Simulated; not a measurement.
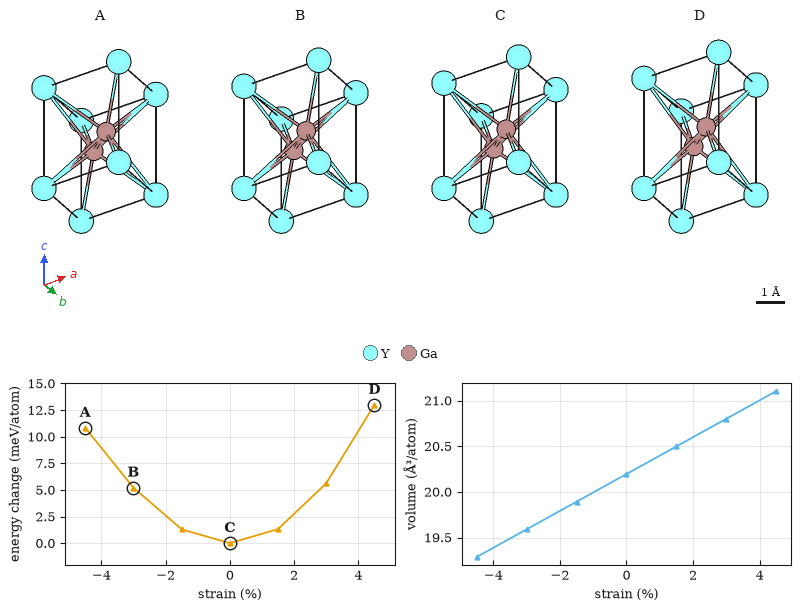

Members of a series of calculations on a crystal of YGa$_{2}$ (set up in P6/mmm), marked on the first curve. A ball-and-stick model of the cell of the calculation, seen from a free direction.

These are results of DFT PBEsol, scalar-relativistic, plane waves, PAW, not measurements. Settings: plane-wave cutoff 420 eV; k-point mesh 12 × 12 × 10; occupations gaussian; smearing width 0.1 eV; no spin polarisation.

> Which kind of strain is it, and how does the structure respond?

Strain along c alone, the other axes held, atoms relaxed. A (strain −4.5 %): energy change 10.8 meV/atom, volume 19.29 Å³ per atom. B (strain −3.0 %): energy change 5.2 meV/atom, volume 19.59 Å³ per atom. C (strain 0.0 %): energy change 0.0 meV/atom, volume 20.20 Å³ per atom. D (strain 4.5 %): energy change 13.0 meV/atom, volume 21.10 Å³ per atom. The rest compares A with D. The drawn cell changes as follows: a = b unchanged at 4.166 Å, c 3.850 → 4.213 Å (+9.4 %); the volume changes by +9.4 %. Near-neighbour distances before and after: Ga–Y 3.081 → 3.197 Å.

Timing: 7 of the runs behind this (PBEsol single point; inputs of 3 atoms) took 9.9 to 11 s of wall time each (median 10 s), on one thread (processor not recorded). The program was a development build.
